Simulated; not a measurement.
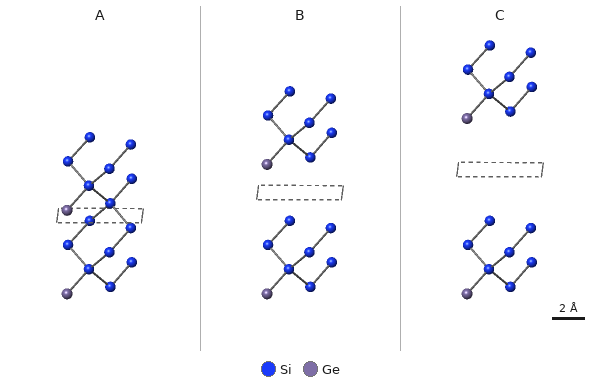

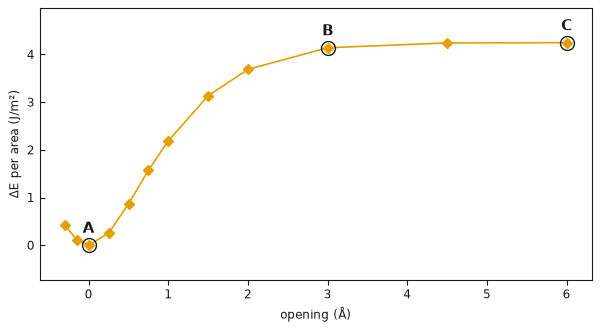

Energy scan for a crystal of Si$_{7}$Ge (P-43m), in which the crystal is pulled apart rigidly along the normal of the (1 0 0) plane of the conventional cell, at a cut between a plane of Si below and one of Ge/Si above, 1.38 Å apart. One cut stands in each cell, which starts 10.9 Å high; nothing is relaxed, and the dashed outline marks the cut. The lettered frames are marked on the plot. A ball-and-stick model of the layers on both sides of the cut, seen from the side, nearly along the cut plane.

Computed with DFT PBEsol, scalar-relativistic, plane waves, PAW. Set-up: plane-wave cutoff 420 eV; k-point mesh 6 × 6 × 3; occupations gaussian; smearing width 0.03 eV; no spin polarisation. Energies (free energies at the smearing named) are counted from the relaxed crystal.

Read off the main features of the energy profile.

Answer. At the widest opening, 6.00 Å, the energy has risen by 4.247 J/m², where the curve has levelled off: this is the ideal work of separation, the sum of the two unrelaxed surface energies of a slab 10.9 Å thick. The steepest rise lies between 0.50 Å and 0.75 Å, with a mean traction of about 28 GPa. Pressing the cut together by 0.30 Å costs 0.430 J/m². The band gap on the mesh, 0.28 eV in the reference, closes at −0.30 Å, 0.50 Å, 0.75 Å, 1.00 Å, 1.50 Å, 2.00 Å, 3.00 Å, 4.50 Å, 6.00 Å.

Run times: 12 of the runs behind this (PBEsol single point; inputs of 16 atoms) took 16 to 34 s of wall time each (median 25 s), on 2 threads of Intel Xeon Platinum 8175M (Skylake/Cascade Lake). Launch command: `dft run input.yaml --threads 2 --pin off --max-ram 5120MiB --backend cpu --events-out ev --progress --plain --runs-dir out`. The hosts were shared with other jobs. The program was a development build.
